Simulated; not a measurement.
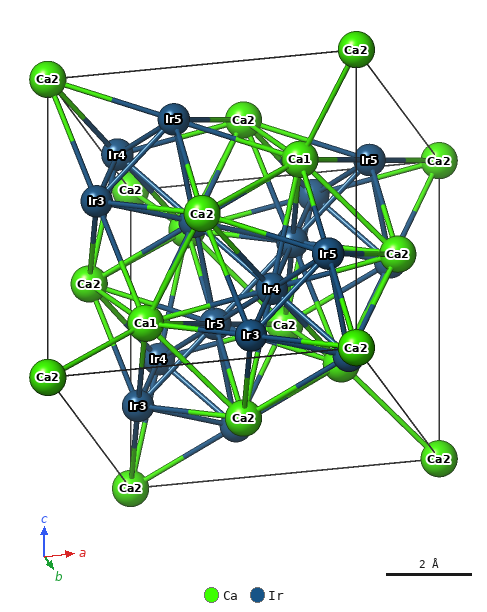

This is solid CaIr₂ (set up in Fd-3m). Style: ball-and-stick. Shown: the conventional cell (4 times the calculation's cell), from a free direction. Lengths and directions refer to the drawn axes.

Theory: DFT PBE, scalar-relativistic, plane waves, PAW. (plane-wave cutoff 420 eV; k-point mesh 8 × 8 × 8; occupations gaussian; smearing width 0.1 eV; no spin polarisation)

Now this is done to it. All lengths are scaled by −2.0 % (volume −6.0 %), the atoms keeping their fractional coordinates. No relaxation follows.

Input
```yaml
crystal:
  lattice:
    - [0.0, 3.7117817912, 3.7117817912]
    - [3.7117817912, 0.0, 3.7117817912]
    - [3.7117817912, 3.7117817912, 0.0]
  atoms:
    - { symbol: Ca, position: [0.25, 0.25, 0.25] }
    - { symbol: Ca, position: [0.0, 0.0, 0.0] }
    - { symbol: Ir, position: [0.625, 0.625, 0.625] }
    - { symbol: Ir, position: [0.125, 0.625, 0.625] }
    - { symbol: Ir, position: [0.625, 0.125, 0.625] }
    - { symbol: Ir, position: [0.625, 0.625, 0.125] }
basis:
  ecutwfc: 420
kpoints:
  mp_grid: { grid: [8, 8, 8] }
hamiltonian:
  xc: pbe
scf:
  occupations: { method: gaussian, width: 0.1 }
output:
  forces: true
  stress: true
  eigenvalues: true
```

Command:
```bash
dft run input.yaml --threads 2 --pin off --max-ram 5120MiB --backend cpu --events-out ev --progress --plain --runs-dir out
```

Q: Predict the response.

A: Among the bonded contacts that change: Ca–Ca 3.281 → 3.214 Å, Ca–Ir 3.142 → 3.078 Å, Ir–Ir 2.679 → 2.625 Å. The space group stays Fd-3m (No. 227). It costs 37.9 meV per atom. The pressure goes from 0.0 to 11.9 GPa. All forces vanish by symmetry.

The changed structure in the same view:

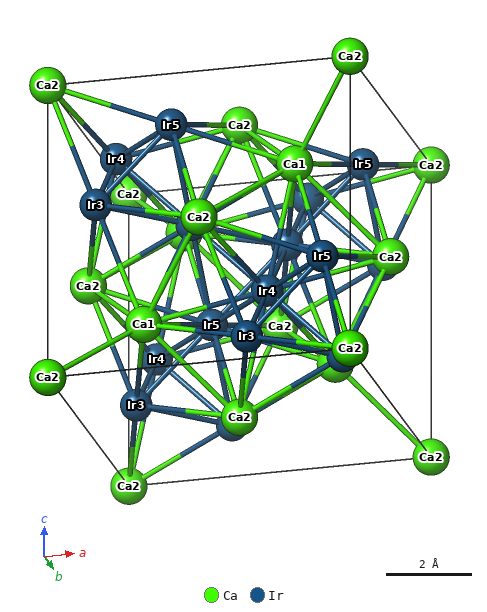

Of two timed runs behind this (PBE single point; inputs of 6 atoms), the shorter needed 2.3 s of wall time and the longer 23 s, on 2 threads of Intel Xeon 6975P-C (Granite Rapids). The hosts were shared, so the times are rough. The program was a development build.
